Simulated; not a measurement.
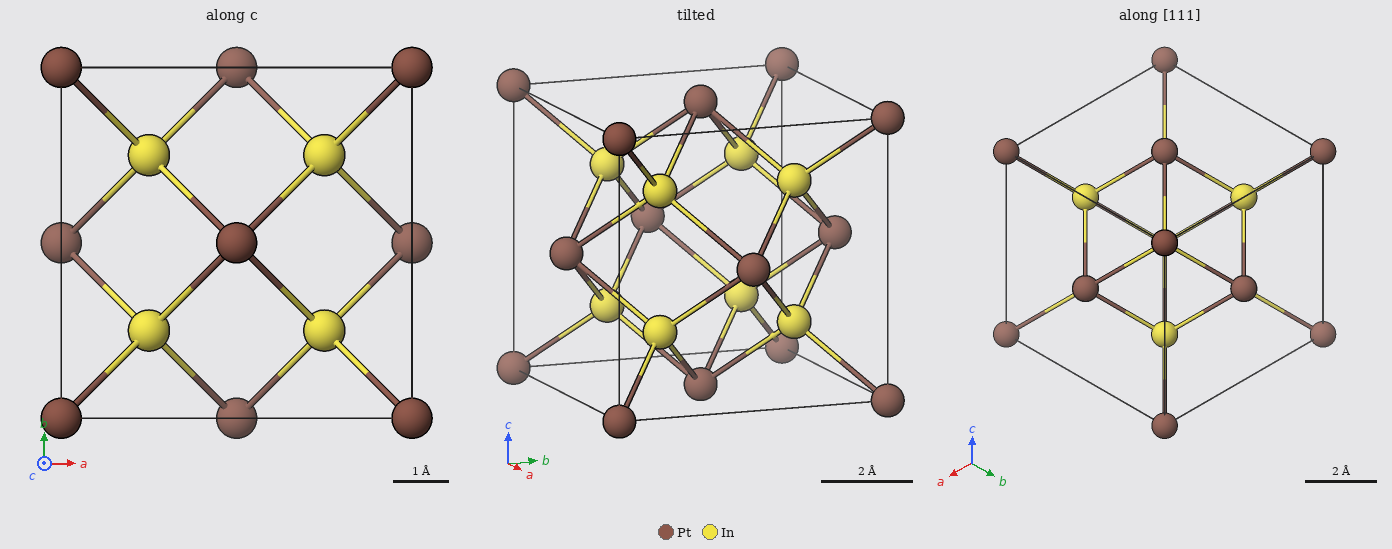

We look at a ball-and-stick model of the crystal along the c axis, slightly off an axis and along [111]. Lines trace the edges of the conventional unit cell. Cell: a = 6.377 Å, b = 6.377 Å, c = 6.377 Å, α = 90.00°, β = 90.00°, γ = 90.00°.

This is In₂Pt. The structure has Fm-3m (No. 225) symmetry and a face-centred cubic lattice. It belongs to the family called fluorite (CaF₂ type). With Z = 4, the cell contains 8 In, 4 Pt. The Pt atoms are each bonded to eight In in a cubic arrangement at about 2.8 Å. Each In atom has four Pt in a tetrahedral arrangement at about 2.8 Å around it. The bonds build a three-dimensional framework.

Shown is a structure as deposited in the Crystallography Open Database, scaled to 101.2 % of the listed volume, as it stood before any relaxation. It went into a calculation with the program.

At this level of theory the run's own cell isn't at rest (compressed, at 5 GPa), so its distances can differ from those at equilibrium, the more so the softer the solid.

Time and hardware: the run behind this (3 atoms in its input) took 26 s of wall time on one thread of Intel Xeon Platinum 8488C (Sapphire Rapids), with a peak memory of 0.47 GiB. The host was shared, so the time is rough. The program was a development build.
